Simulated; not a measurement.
Take the following structure.

```cif
data_structure
_symmetry_space_group_name_H-M 'P 1'
_symmetry_Int_Tables_number 1
_cell_length_a 2.9324
_cell_length_b 2.9324
_cell_length_c 3.9812
_cell_angle_alpha 90.000
_cell_angle_beta 90.000
_cell_angle_gamma 90.000
_cell_volume 34.23
loop_
_atom_site_label
_atom_site_type_symbol
_atom_site_fract_x
_atom_site_fract_y
_atom_site_fract_z
_atom_site_occupancy
Au1 Au 0.00000 0.00000 0.00000 1
Au2 Au 0.50000 0.50000 0.50000 1
```

**Interpret the file: composition, symmetry and coordination.**

The element is gold. It is body-centred tetragonal, space group I4/mmm (No. 139). The cell holds two atoms. Each Au has twelve Au in a cuboctahedral arrangement at 2.87 to 2.93 Å. The bonds build a three-dimensional framework.

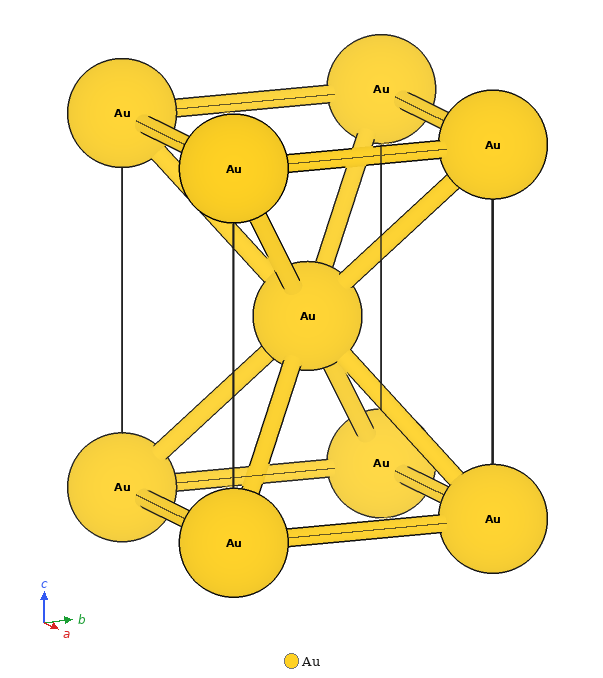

Ball-and-stick drawing of the structure, looking slightly off an axis. The parallelepiped is the conventional unit cell. Colours: gold yellow.

Origin of the cell: a measured structure from the Crystallography Open Database. The cell was then strained or its atoms displaced on purpose. It was the input of a calculation with the program.

At this level of theory the run's own cell isn't at rest (compressed, at 8 GPa), so its distances can differ from those at equilibrium, the more so the softer the solid.

Cost: a run of the PBE single point behind this took 14 s of wall time on one thread of Arm Neoverse V1, with a peak memory of 0.42 GiB. The command was `dft run input.yaml --threads 1 --pin off --max-ram 2560MiB --backend cpu --events-out ev --progress --plain --runs-dir out`. The host was shared, so the time is rough. The program was a development build.
